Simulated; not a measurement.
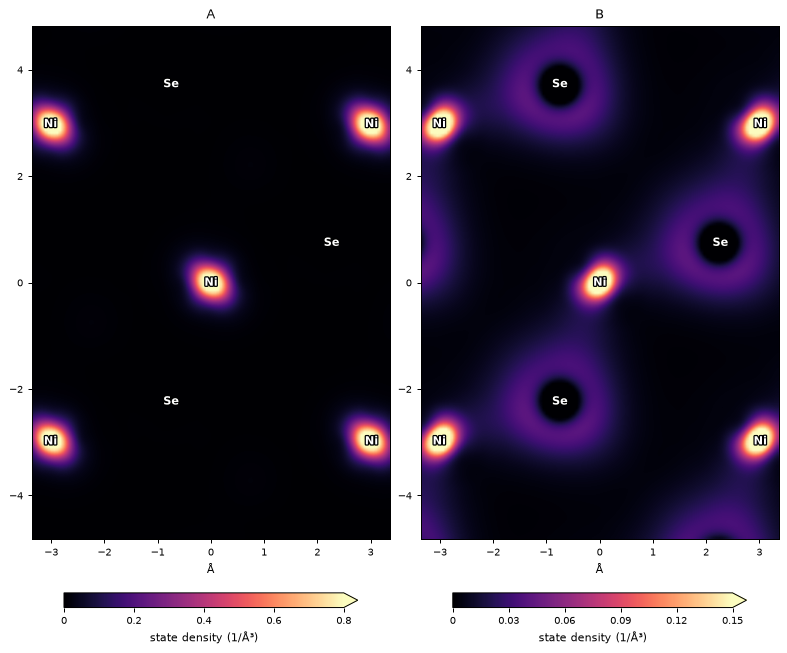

Ni3Se2: densities of the states in two energy windows, on the (101) plane of the conventional cell.

Space group R32; not relaxed (largest force 0.5 eV/Å); spin-polarised.

Method: DFT PBE, scalar-relativistic, plane waves, PAW.

Core electrons are frozen (PAW), so the fields are smoothed inside the atomic spheres.

Question: The windows, about the Fermi level, are −7.3 to −3.9 eV and −2.0 to −1.0 eV. Which panel shows which?

Answer: Panel A: −2.0 to −1.0 eV, the middle third of the occupied valence band, mainly Ni 3d (95 %).
Panel B: −7.3 to −3.9 eV, a separate group of bands, mainly Se 4p (65 %) and Ni 3d (30 %).
The characters are Löwdin shares on a minimal set of atomic orbitals.

The run took 47 s on 2 threads of AMD EPYC 7R43 64-Core Processor (Zen 3), with other jobs on the host, peak memory 0.61 GiB.
